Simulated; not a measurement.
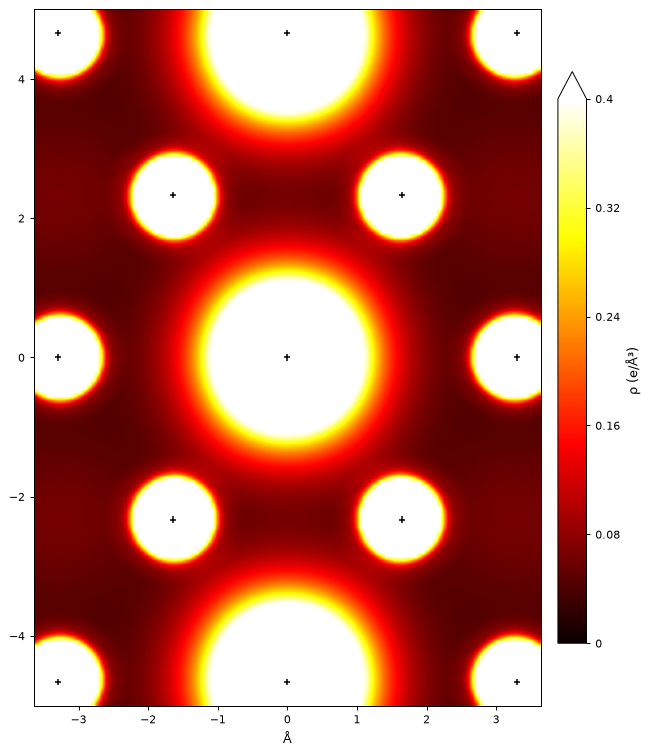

The valence charge density (pseudo) on a plane through atoms (crosses mark nuclei in the plane).

These are results of an electronic-structure code, Kohn-Sham DFT of a periodic cell, LDA, built-in PAW, not measurements.

Candidates:
A. Li3Sb, a = 6.59 Å, b = 6.59 Å, c = 6.59 Å, α = 90.00°, β = 90.00°, γ = 90.00°. Space group Fm-3m; a cell that goes back to a database of computed crystals (as listed there, or changed since), not necessarily the ambient phase; computed pressure about −3 GPa in this cell.
B. Te2Mo, a = 6.49 Å, b = 3.55 Å, c = 36.89 Å, α = 90.00°, β = 90.14°, γ = 90.00°. Space group P2₁/m; a cell that goes back to a database of computed crystals (as listed there, or changed since), not necessarily the ambient phase; not relaxed (largest force 1.3 eV/Å).

Question: Which candidate gave the map?

Answer: Candidate A: Li3Sb on the (101) plane of the conventional cell, which holds Sb and Li. Li–Sb (2.85 Å): the density is about 0.21 e/Å³ at the midpoint. Li–Sb (3.29 Å): ρ at the midpoint is about 0.13 e/Å³.

Timing: of two timed runs behind this (LDA single point; inputs of 4 to 6 atoms), the shorter took 1.9 s of wall time and the longer 36 s, on one thread of Intel Xeon at 2.3 GHz. The hosts were shared with other jobs. The program was a development build.
